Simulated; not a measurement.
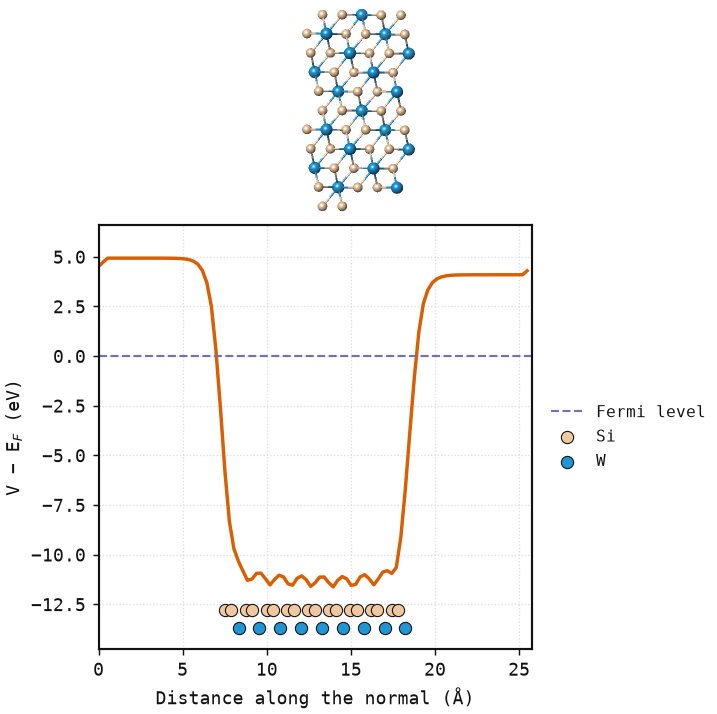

Plane-averaged electrostatic potential energy of an electron across the slab; circles at the bottom mark the heights of the atoms. The structure is drawn too.

Structure: a (102) slab cut from Si2W (I4/mmm), unrelaxed, ended by W above and Si below, 27 atoms in the cell.

DFT r2SCAN, scalar-relativistic, plane waves, PAW, no spin polarisation, 11×4×1 k mesh, 500 eV cutoff.

Read off the work function of each face.

Answer. The work function is 4.09 eV at the right face and 4.93 eV at the left.

Do the two faces differ, and what does that say about the slab's dipole?

Answer. The vacuum level is 0.84 eV higher at the left than at the right, so the slab carries a dipole along its normal; the ramp in the vacuum, at or near the edge of the plot, is the dipole correction that keeps each side flat.

How thick are slab and vacuum?

Answer. The outermost atoms are 10.7 Å apart, which leaves 15.0 Å of vacuum in a cell 25.7 Å high.

The atoms aren't at rest in this cell (largest force 2.3 eV/Å), so the relaxed material can differ. Spin-orbit coupling is left out, which matters for W.

Cost: the r2SCAN single point behind this (27 atoms in its input) took 3.5 min on 4 threads of Arm Neoverse V1, with a peak memory of 4.6 GiB. Command: `dft run input.yaml --threads 4 --pin off --max-ram 10240MiB --backend cpu --events-out ev --progress --plain --runs-dir out`. The host was shared, so the time is rough. The program was a development build.
